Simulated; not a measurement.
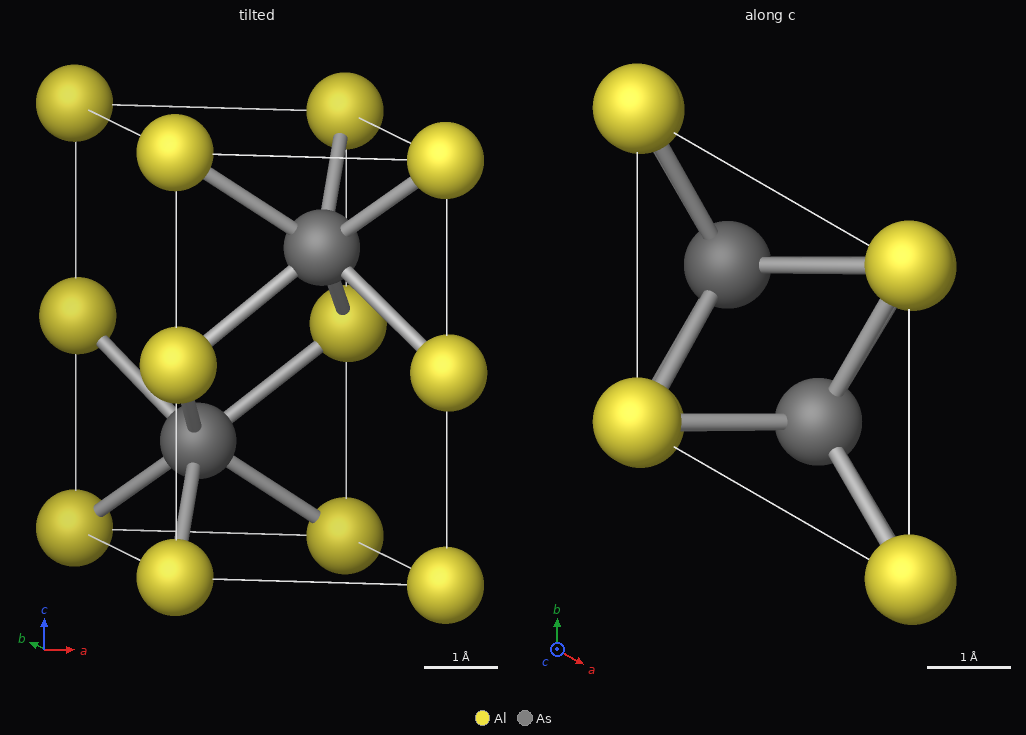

Ball-and-stick drawing of the structure, looking slightly off an axis and along the c axis. The wireframe shows the unit cell.

Q: Determine the stoichiometry.

A: AlAs. The cell holds 2 Al, 2 As, counting shared atoms by their share.

Q: What does the coordination shell of As look like?

A: Each As has six Al in a distorted trigonal prismatic arrangement at about 2.6 to 2.7 Å.

Q: Does the bonding give isolated units, chains, sheets or a framework?

A: The bonds build a three-dimensional framework.

Q: What is the undistorted parent?

A: Strictly the space group is C2 (No. 5, within 0.01 Å). It is a distorted form of a primitive hexagonal structure, space group P6_3/mmc (No. 194) within 0.25 Å: nickel arsenide (NiAs) type.

The structure was taken from a structure listed in the Materials Project. The cell was then strained or its atoms displaced on purpose. The program was used for an electronic-structure calculation on it.

Run time: the PBEsol single point behind this (4 atoms in its input) took 92 s of wall time on one thread (processor not recorded). Command: `dft run input.yaml --threads 1 --pin off --max-ram 1331MiB --backend cpu --events-out ev --progress --plain --runs-dir out`. The program was a development build.
